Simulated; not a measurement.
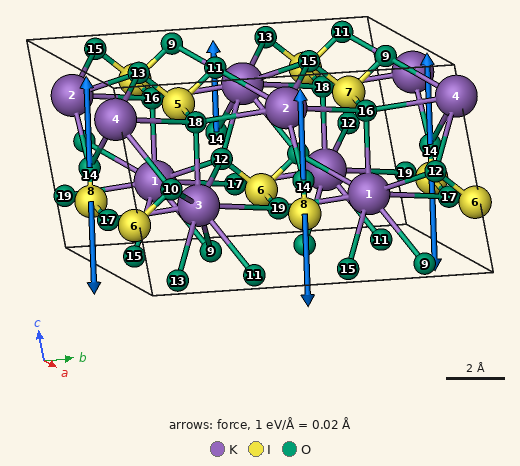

Starting geometry of a defect cell of composition K4I4O11 (cell charge +2) (started half-way along a vacancy jump, in the symmetry of that start) with the computed forces as blue arrows. The picture is a ball-and-stick view of the conventional cell (2 times the calculation's cell) (origin shifted), seen slightly off an axis. Lengths and directions refer to the drawn axes.

Theory: DFT PBE, scalar-relativistic, plane waves, PAW. Settings: plane-wave cutoff 420 eV; k-point mesh 3 × 3 × 3; occupations gaussian; smearing width 0.05 eV; no spin polarisation; atoms relaxed in a fixed cell; force threshold 0.02 eV/Å; at most 60 steps.

Question: Is this structure relaxed? If not, where do the atoms go?

Answer: It isn't relaxed: the largest force vector, on I8, is 164.13 eV/Å. The final displacements have little in common with the starting forces (cosine between the two patterns 0.05). After 22 accepted moves (25 points after the start) the energy has fallen by 29.032 eV per cell of the calculation. The largest force component goes from 120 to 0.0065 eV/Å. The line search rejected the trial steps at points 12, 20 of the run, counted from 0. 1 step only repeated the SCF at the same geometry. The largest move is that of O14, 1.49 Å along [−1 −3 −1]. Largest moves by element: O 1.49 Å, I 0.48 Å, K 0.45 Å. The cell doesn't change. Among the contacts that change: K3–O14 3.923 → 2.856 Å, K1–O14 4.158 → 3.198 Å, I8–O11 2.778 → 2.014 Å, I8–O14 1.176 → 1.811 Å. New near contacts form: I8–O11 (2.78 → 2.01 Å), K1–O14 (4.16 → 3.20 Å), K3–O14 (3.92 → 2.86 Å). Bond angles that change, for instance: K2–O14–I8 147.2° → 104.2°, O13–K2–O14 80.2° → 110.2°, O14–K2–O16 90.5° → 118.4°. The run took 6.9 min on 4 threads of Intel(R) Xeon(R) Platinum 8488C (Sapphire Rapids), on a shared host, peak memory 1.4 GiB.

Limits of the set-up: the periodic images lie only 7.8 Å apart, so the values are limited by the cell's size; the cell is charged, on a uniform background, and energies carry no finite-size correction.
